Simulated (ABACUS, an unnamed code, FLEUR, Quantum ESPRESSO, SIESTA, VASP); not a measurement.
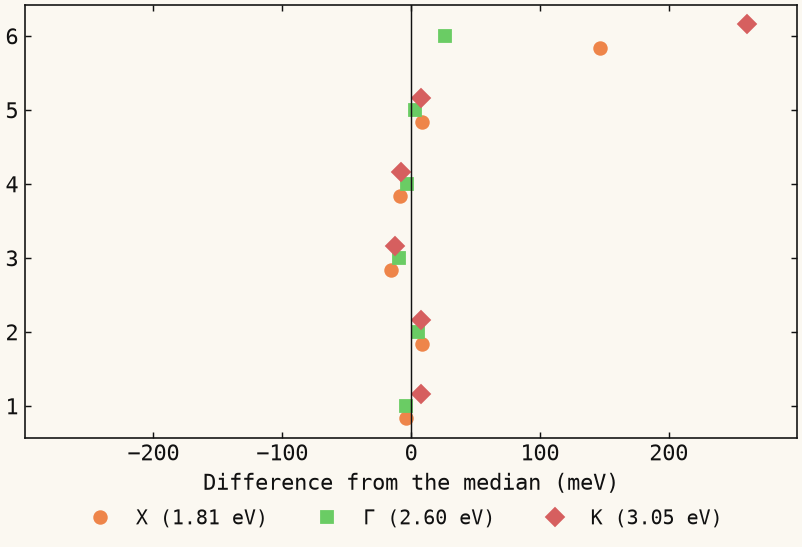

Lowest conduction level at each named k point, counted from the valence-band top at Γ, for rocksalt MgSe, space group Fm-3m, 2 atoms in the primitive cell; cubic a = 5.451 Å. Six programs ran PBE (no spin polarisation, no spin-orbit coupling) on the same cell and 8×8×8 k mesh. The plot shows each result less the median of the plane-wave and all-electron runs, which the legend gives.

The programs are ABACUS LCAO, unnamed-code LAPW, FLEUR, Quantum ESPRESSO, SIESTA and VASP. Which number lies farthest out, and which program is it likely to be?

Number 6, off by +261 meV at K; it is SIESTA (local basis). The numbers: 1 ABACUS LCAO; 2 FLEUR; 3 Quantum ESPRESSO; 4 VASP; 5 unnamed-code LAPW; 6 SIESTA.

The plane-wave and all-electron programs (FLEUR, unnamed-code LAPW, VASP and Quantum ESPRESSO) agree within 25 meV at these points. At a point that isn't plotted the departure is larger: +380 meV for SIESTA at W.

| program | kind | valence electrons | X (eV) | Γ (eV) | K (eV) |
| --- | --- | --- | --- | --- | --- |
| ABACUS LCAO | local basis | 26 | 1.807 | 2.597 | 3.057 |
| FLEUR | all-electron | – | 1.820 | 2.606 | 3.057 |
| Quantum ESPRESSO | plane waves | 8 | 1.795 | 2.591 | 3.036 |
| VASP | plane waves | 8 | 1.802 | 2.597 | 3.041 |
| unnamed-code LAPW | all-electron | – | 1.820 | 2.603 | 3.057 |
| SIESTA | local basis | 26 | 1.958 | 2.627 | 3.310 |

Settings. PseudoDojo NC SR 0.4.1 PBE standard, TZDP LCAO (the cutoffs set its grid) basis, Fermi-Dirac smearing of 0.05 eV (ABACUS 3.10.1). all-electron, Fermi-Dirac smearing of 0.05 eV (FLEUR). SSSP 1.3 efficiency PBE, 748 eV cutoff, Fermi-Dirac smearing of 0.05 eV (Quantum ESPRESSO). VASP PAW PBE potentials, release 64 (Se, Mg), 520 eV cutoff, Fermi-Dirac smearing of 0.05 eV (VASP 6.6.1). all-electron LAPW, Fermi-Dirac smearing of 0.05 eV (unnamed code). PseudoDojo 0.4 standard (PBE files), DZP (energy shift 0.002 Ry) basis, Fermi-Dirac smearing of 0.05 eV (SIESTA 5.4.2).

Spin-orbit coupling is left out, which matters for Se. LDA, GGA and most meta-GGA functionals understate gaps. SIESTA and ABACUS LCAO: the basis of atomic orbitals isn't converged, which shifts gaps and empty levels. ABACUS LCAO: the atomic orbitals were generated for these runs and aren't a published set.

Time and hardware:

- ABACUS: on 4 cores (one MPI rank each) of an AMD EPYC 7B13 (Zen 3), started by `OMP_NUM_THREADS=1 mpirun -np 4 abacus > log`.
- unnamed code: 5.8 s of wall time on 1 thread of an Arm Neoverse V1, started by `dft run input.yaml --threads 1 --pin off --max-ram 2560MiB --backend cpu --events-out ev --progress --plain --runs-dir out`.
- FLEUR: on 1 thread of an Arm Neoverse V2, started by `inpgen -f crystal.txt -profile fastHighL; fleur_MPI`.
- Quantum ESPRESSO: on 1 thread of an Arm Neoverse V2, started by `OMP_NUM_THREADS=1 pw.x -in pw.in > pw.out`.
- SIESTA: on 1 thread of an Arm Neoverse V1, started by `siesta MgSe.fdf > MgSe.out 2>&1`.
- VASP: on 1 core of an AMD EPYC 7R43 (Zen 3), started by `mpirun -np 1 vasp_std > vasp.out`.

Each run was timed once on a host shared with other jobs, which can slow it. A run may also have computed things that aren't shown. The unnamed code was a development build. Quantum ESPRESSO was version 7.5.
